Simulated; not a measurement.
## Geometry relaxation of WO2 (part 1 of 3)

The run: geometry relaxation of WO2 (12 atoms in the cell). Method and program: DFT, PBE, plane-wave PAW, default files, scalar-relativistic, frozen cores, spin-polarised.

Its volume is 1.06 times that of the source entry. It belongs to a series of runs on one base structure; here: volume scaled by 1.06, ions relaxed. Figures and captions count atoms from 1; the log counts them from 0 in places.

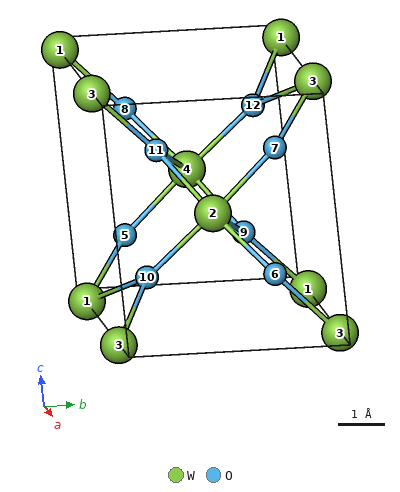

The input geometry (ball-and-stick view of the cell of the calculation, seen slightly off an axis; atoms are numbered from 1 in the order of the input).

**Input file**
```yaml
crystal:
  lattice:
    - [5.6862787494, 0.0, 0.0]
    - [0.0, 4.9946753719, 0.0]
    - [-2.9467309518, 0.0, 4.9672042144]
  atoms:
    - { symbol: W, position: [0.2304166323, 0.9933541957, 0.0144174713], spin: 2.0 }
    - { symbol: W, position: [0.7695833677, 0.4933541957, 0.4855825287], spin: 2.0 }
    - { symbol: W, position: [0.7695833677, 0.0066458043, 0.9855825287], spin: 2.0 }
    - { symbol: W, position: [0.2304166323, 0.5066458043, 0.5144174713], spin: 2.0 }
    - { symbol: O, position: [0.1134803462, 0.219991887, 0.2350890137] }
    - { symbol: O, position: [0.8865196538, 0.719991887, 0.2649109863] }
    - { symbol: O, position: [0.8865196538, 0.780008113, 0.7649109863] }
    - { symbol: O, position: [0.1134803462, 0.280008113, 0.7350890137] }
    - { symbol: O, position: [0.3906272388, 0.6983194248, 0.2974873927] }
    - { symbol: O, position: [0.6093727612, 0.1983194248, 0.2025126073] }
    - { symbol: O, position: [0.6093727612, 0.3016805752, 0.7025126073] }
    - { symbol: O, position: [0.3906272388, 0.8016805752, 0.7974873927] }
magnetization:
  spin_polarized: true
kpoints:
  mp_grid: { grid: [8, 8, 8] }
scf:
  occupations: { method: fermi_dirac, width: 0.05 }
hamiltonian:
  xc: pbe
  pseudopotentials: { kind: paw, frozen_core: stored }
output:
  forces: true
  stress: true
  populations: true
  efg: { quadrupole_moments_barn: { O: -0.02558 } }
  write_density: true
  write_potential: true
  elf: true
  volumetric_format: npy
relax:
  f_tol: 0.02
  max_steps: 60
```

Machine: 4 threads of Intel Xeon (Granite Rapids), 64 GiB of memory available, shared host.

Command:
```bash
dft run input.yaml --threads 4 --pin off --max-ram 8192MiB --backend cpu --events-out ev --progress --plain --runs-dir out
```

**What the program printed**
```
Warning: output.stress: scf.convergence.dr2_threshold = 1e-7 eV (the SCF's general default) is looser than the 1.2e-9 eV advised for a printed stress (1e-10 eV for each atom of the cell: 12). What an SCF threshold leaves in a stress goes as its square root, and in the free energy as the threshold itself, and one threshold admits the most on a small cell: of the crystals measured, under no hybrid functional and no lock of the moments, on runs that ended without the residual-converged pass, on stresses that held no estimate of that error, the worst erred by over 100 MPa in a component at 1e-7 eV an atom and by under 5 at 1e-10. Every solve of this run answers to scf.convergence.dr2_threshold, and the tensor of one is reported: a single SCF on the reported geometry and on this run's grids (its basis.xc_grid and basis.ecutrho_ratio typed), with scf.convergence.dr2_threshold at 1.2e-9 eV or tighter, prints it and tightens no other solve. Else set scf.convergence.dr2_threshold to 1.2e-9 eV or tighter. The threshold is an SCF's pass mark: one that does not reach it within its budget of iterations ends unconverged, or closes short of it on a stop that the run arms, and scf.convergence.dr2_threshold's page says what that costs each kind of run
W: output.efg is read without spin–orbit coupling, which moves field gradients at and beside such atoms by some per cent and up to a factor of two; PAW files take it under magnetization.noncollinear and magnetization.spin_orbit
Engine: dft, x86_64-unknown-linux-gnu
Pseudopotentials: kind: paw
Pseudopotential: W, paw, valence charge 14, recommended cutoff 420 eV (normal), W.paw
Pseudopotential: O, paw, valence charge 6, recommended cutoff 420 eV (normal), O.paw
Functional definition: PBE
  parameter kappa = 0.804
  parameter beta = 0.06672455060314922
  exchange = pbe_x(kappa = kappa, mu = beta*pi^2/3)
  correlation = pbe_c(beta = beta)
Crystal: 12 atoms, lattice volume = 141.074 Å³
Basis set: ecut = 420 eV, 2781 PW (Γ), exchange–correlation on 80×72×80 points (8 copies of the dense FFT grid, shifted against one another)
Bands: 68, of which v1, the nominal top of the filled ones, is band 52 counted from 1 (51 counted from 0)
Symmetry: 4 space group operations
Space group: P21/c (ITA 14), of the structure as read, at distance tolerance 5.2e-5 Å
Magnetic group: BNS 14.75 (UNI 82), of the structure as read, at distance tolerance 5.2e-5 Å
k-points: 170 of 512
Non-local potential: W, projectors of the file, l = 0: 3, l = 1: 2, l = 2: 2, l = 3: 1
Non-local potential: O, projectors of the file, l = 0: 2, l = 1: 2, l = 2: 1
PAW form: soft (Blöchl's): semilocal exchange-correlation on the pseudo side does not see the compensation charge
PAW one-centre angular grid: W, 590 points (default); XC on 64 Gauss nodes
PAW one-centre angular grid: O, 110 points (default); XC on 64 Gauss nodes
Initial density: superposition of atomic densities (chi_scale 0.1, normalization cell, long waves kept (reshape's long-wave potential 0.01 eV rms))
Starting moments: Σ|m| = 8 μB on 4 of 12 sites
Initial wavefunctions: pseudopotential atomic-orbital guess
Functional: x = pbe(κ = 0.804, μ = 0.2195149727645171), c = pbe(β = 0.06672455060314922)
SCF iter   1: F=—  HF=-46082.376217 eV  |F-HF|=—  |Δ(HF+E_count)|=         —  Δρ=6.24e-2 (↑6.24e-2 ↓6.04e-2)  dr2=1.78e1  dr2_m=9.51e-1  M=3.500 μB ∫|m|=4.235 μB  β_m=0.30  ethr=3.10e-3  ⟨swp⟩=6.0  Hψ=87794  notcnv=0  defer=56
Mixer restart at iter 1: flushing history
preconditioner: auto → Kerker (q_TF=auto, 2.593 Å⁻¹)  [metal: Δε(μ)=0.001 eV  Ē_g=12.466 eV  σ=0.050 eV  W_gap=0.01  n_scr=46 (ndim 8)  ℏωp=26.5 eV  f_vac=0.000  D(μ)=4.94/eV (n_scr^D=32)]
spin=Collinear: Kerker preconditioning applied to the charge; magnetization (m = ρ↑ − ρ↓) channel mixes plain (no charge-response kernel on spin).
SCF iter   2: F=—  HF=-46080.225496 eV  |F-HF|=—  |Δ(HF+E_count)|=    2.15e0  Δρ=3.91e-2 (↑3.91e-2 ↓3.54e-2)  dr2=5.24e0  dr2_m=6.12e-1  M=2.830 μB ∫|m|=3.639 μB  β_m=0.47  ethr=3.10e-3  ⟨swp⟩=2.0  Hψ=39469  notcnv=0  defer=1927
SCF iter   3: F=—  HF=-46080.515630 eV  |F-HF|=—  |Δ(HF+E_count)|=   2.90e-1  Δρ=1.93e-2 (↑1.93e-2 ↓1.84e-2)  dr2=5.34e-1  dr2_m=2.51e-1  M=1.432 μB ∫|m|=2.306 μB  β_m=0.74  ethr=3.10e-3  ⟨swp⟩=2.3  Hψ=39833  notcnv=0  defer=1967
SCF iter   4: F=—  HF=-46081.683255 eV  |F-HF|=—  |Δ(HF+E_count)|=    1.17e0  Δρ=5.56e-3 (↑4.98e-3 ↓5.56e-3)  dr2=4.45e-2  dr2_m=3.07e-2  M=0.258 μB ∫|m|=0.692 μB  β_m=0.87  ethr=5.14e-4  ⟨swp⟩=2.3  Hψ=39790  notcnv=0  defer=1926
SCF iter   5: F=—  HF=-46081.762609 eV  |F-HF|=—  |Δ(HF+E_count)|=         —  Δρ=2.78e-3 (↑2.75e-3 ↓2.78e-3)  dr2=9.78e-3  dr2_m=7.91e-3  M=0.030 μB ∫|m|=0.158 μB  β_m=0.87  ethr=4.27e-5  ⟨swp⟩=2.0  Hψ=39946  notcnv=0  defer=2421
Mixer restart at iter 5: flushing history
SCF iter   6: F=—  HF=-46081.765512 eV  |F-HF|=—  |Δ(HF+E_count)|=   2.90e-3  Δρ=1.43e-3 (↑1.30e-3 ↓1.43e-3)  dr2=6.98e-3  dr2_m=1.12e-3  M=0.010 μB ∫|m|=0.071 μB  β_m=0.93  ethr=9.41e-6  ⟨swp⟩=2.0  Hψ=35393  notcnv=0  defer=2421
SCF iter   7: F=—  HF=-46081.766654 eV  |F-HF|=—  |Δ(HF+E_count)|=   1.14e-3  Δρ=1.11e-3 (↑1.11e-3 ↓1.09e-3)  dr2=4.89e-3  dr2_m=1.78e-4  M=0.004 μB ∫|m|=0.031 μB  β_m=0.83  ethr=6.71e-6  ⟨swp⟩=2.0  Hψ=35362  notcnv=0  defer=2421
SCF iter   8: F=—  HF=-46081.766227 eV  |F-HF|=—  |Δ(HF+E_count)|=   4.28e-4  Δρ=1.68e-4 (↑1.68e-4 ↓1.45e-4)  dr2=2.41e-4  dr2_m=8.58e-6  M=-0.001 μB ∫|m|=0.003 μB  β_m=0.91  ethr=4.70e-6  ⟨swp⟩=2.1  Hψ=32757  notcnv=0  defer=2422
SCF iter   9: F=—  HF=-46081.766351 eV  |F-HF|=—  |Δ(HF+E_count)|=   1.24e-4  Δρ=9.23e-5 (↑9.23e-5 ↓3.38e-5)  dr2=2.24e-5  dr2_m=2.18e-6  M=-0.000 μB ∫|m|=0.003 μB  β_m=0.96  ethr=2.31e-7  ⟨swp⟩=2.0  Hψ=35335  notcnv=0  defer=2405
SCF iter  10: F=—  HF=-46081.766359 eV  |F-HF|=—  |Δ(HF+E_count)|=   7.46e-6  Δρ=5.12e-5 (↑2.38e-5 ↓5.12e-5)  dr2=5.89e-6  dr2_m=4.27e-7  M=-0.000 μB ∫|m|=0.001 μB  β_m=0.90  ethr=2.15e-8  ⟨swp⟩=2.0  Hψ=34746  notcnv=0  defer=2405
SCF iter  11: F=—  HF=-46081.766359 eV  |F-HF|=—  |Δ(HF+E_count)|=   9.00e-7  Δρ=5.88e-6 (↑5.88e-6 ↓5.86e-6)  dr2=1.79e-7  dr2_m=1.81e-8  M=0.000 μB ∫|m|=0.000 μB  β_m=0.95  ethr=5.66e-9  ⟨swp⟩=2.0  Hψ=33542  notcnv=0  defer=2398
SCF iter  12: F=-46081.766360 eV  HF=-46081.766360 eV  |F-HF|=1.86e-8  |Δ(HF+E_count)|=   1.52e-7  Δρ=1.92e-6 (↑1.89e-6 ↓1.92e-6)  dr2=3.96e-8  dr2_m=5.26e-10  M=0.000 μB ∫|m|=0.000 μB  ethr=1.72e-10  ⟨swp⟩=6.9  Hψ=144450  notcnv=0
WARN: the starting moments were not kept: the SCF closed with an absolute magnetisation of 4.2e-5 μB, where they sum to 8 μB in size (4 sites). That is at most 0.1 of that sum. Measured as dr2_m measures the in/out step, that magnetisation stands 1.2e-10 eV from none, at or under the dr2_threshold of 1.0e-5 eV: it is no larger than a step whose dr2_m would equal this threshold. The system may hold no moment; this SCF shows only that its start led to no more than that. To try another start: raise the starting moments (crystal.atoms[].spin, magnetization.per_species, magnetization.initial_magnetization, or on a non-collinear deck that types none of these the spinor_matrix: blocks that start its atoms; where the total moment is fixed, keep their sum and leave initial_magnetization as it is; typed ones take the place of any that the run laid by itself, positive ones on a crystal's lanthanoids without a Hubbard term where scf.initial_density.shell_occupations: [] is typed) or, if the notice of its spin-set hold's release reads "site moments contracting" or "site moments show no strong build", lengthen the hold (scf.mixing.spin_hold: { on: { confirm: 4 } }). Each may lead to a state that holds a moment. A second SCF, from the converged charge density, with the starting moments and any scf.initial_density.shell_occupations laid on it anew, would have followed, and was not run: the deck does not ask for one (magnetization.retry_lost_moments is false, the default). To let it run, set magnetization.retry_lost_moments: true and run the deck again, where that key's refused combinations let it; where memory then withholds it, that run's warning says so.
SCF 1 converged in 12 iterations: F = -46081.766360 eV  dr2 = 3.96e-8
  greatest PAW one-centre occupation: 1.000 electrons in one spin orbital (limit 2), on the W atom at site 3 (counted from 0), in its partial waves of l = 0
relax step   1: F+E_penalty+E_count = -46081.76635961 eV  Δ(F+E_penalty+E_count) = +0.000e0 eV  max|allowed force component| = 4.018e-1 eV/Å  Δτ_max = 0.0000 Å  (12 SCF iters, dr2 threshold 1.00e-5 eV, accepted)
Initial density: handed on by an earlier stage of this run
Starting moments: Σ|m| = 8 μB on 4 of 12 sites; this step starts from the density that it was given
Initial wavefunctions: those handed on with the density
iter 1 solved again at ethr=3.13e-6 eV; its pass at ethr=3.10e-3 eV (dr2=3.25e-3 eV) is discarded
SCF iter   1: F=—  HF=-46081.779543 eV  |F-HF|=—  |Δ(HF+E_count)|=         —  Δρ=1.40e-3 (↑1.40e-3 ↓1.38e-3)  dr2=3.41e-3  dr2_m=1.25e-3  M=0.001 μB ∫|m|=0.015 μB  β_m=0.65  ethr=3.13e-6  ⟨swp⟩=2.0  Hψ=66716  notcnv=0  defer=2487
preconditioner: auto → Kerker (q_TF=auto, 2.361 Å⁻¹)  [metal: Δε(μ)=0.017 eV  Ē_g=11.623 eV  σ=0.050 eV  W_gap=0.09  n_scr=26 (ndim 8)  ℏωp=26.5 eV  f_vac=0.051  D(μ)=1.71/eV (n_scr^D=8)]
spin=Collinear: Kerker preconditioning applied to the charge; magnetization (m = ρ↑ − ρ↓) channel mixes plain (no charge-response kernel on spin).
SCF iter   2: F=—  HF=-46081.779978 eV  |F-HF|=—  |Δ(HF+E_count)|=   4.35e-4  Δρ=6.00e-4 (↑5.96e-4 ↓6.00e-4)  dr2=9.10e-4  dr2_m=2.05e-4  M=0.000 μB ∫|m|=0.007 μB  β_m=0.65  ethr=3.13e-6  ⟨swp⟩=2.3  Hψ=37461  notcnv=0  defer=2487
SCF iter   3: F=—  HF=-46081.780142 eV  |F-HF|=—  |Δ(HF+E_count)|=   1.64e-4  Δρ=1.20e-4 (↑1.20e-4 ↓1.14e-4)  dr2=9.99e-5  dr2_m=8.02e-7  M=0.000 μB ∫|m|=0.001 μB  β_m=0.71  ethr=8.75e-7  ⟨swp⟩=2.0  Hψ=32816  notcnv=0  defer=2487
SCF iter   4: F=—  HF=-46081.780149 eV  |F-HF|=—  |Δ(HF+E_count)|=   6.45e-6  Δρ=5.72e-5 (↑5.69e-5 ↓5.72e-5)  dr2=3.07e-5  dr2_m=4.93e-7  M=0.000 μB ∫|m|=0.000 μB  β_m=0.86  ethr=9.61e-8  ⟨swp⟩=2.6  Hψ=38406  notcnv=0  defer=2487
SCF iter   5: F=—  HF=-46081.780150 eV  |F-HF|=—  |Δ(HF+E_count)|=   1.87e-6  Δρ=4.72e-5 (↑4.63e-5 ↓4.72e-5)  dr2=1.04e-5  dr2_m=3.39e-9  M=-0.000 μB ∫|m|=0.000 μB  β_m=0.75  ethr=2.95e-8  ⟨swp⟩=2.0  Hψ=33149  notcnv=0  defer=2487
SCF iter   6: F=-46081.780146 eV  HF=-46081.780150 eV  |F-HF|=3.82e-6  |Δ(HF+E_count)|=   5.95e-7  Δρ=2.92e-5 (↑2.92e-5 ↓2.84e-5)  dr2=5.33e-6  dr2_m=6.89e-9  M=-0.000 μB ∫|m|=0.000 μB  ethr=9.70e-9  ⟨swp⟩=10.3  Hψ=155513  notcnv=0
the starting moments were not kept: the SCF closed with an absolute magnetisation of 7.9e-5 μB, where they sum to 8 μB in size (4 sites). That is at most 0.1 of that sum. Measured as dr2_m measures the in/out step, that magnetisation stands 4.3e-10 eV from none, at or under the dr2_threshold of 1.0e-5 eV: it is no larger than a step whose dr2_m would equal this threshold.
SCF 2 converged in 6 iterations: F = -46081.780146 eV  dr2 = 5.33e-6
relax step   2: F+E_penalty+E_count = -46081.78014603 eV  Δ(F+E_penalty+E_count) = -1.379e-2 eV  max|allowed force component| = 8.297e-2 eV/Å  Δτ_max = 0.0102 Å  (6 SCF iters, dr2 threshold 1.01e-5 eV, accepted)
```

Run time: the run behind this (12 atoms in its input) took 2.6 min (wall time) on 4 threads of Intel Xeon 6975P-C (Granite Rapids). The machine was shared with other jobs. The program was a development build.
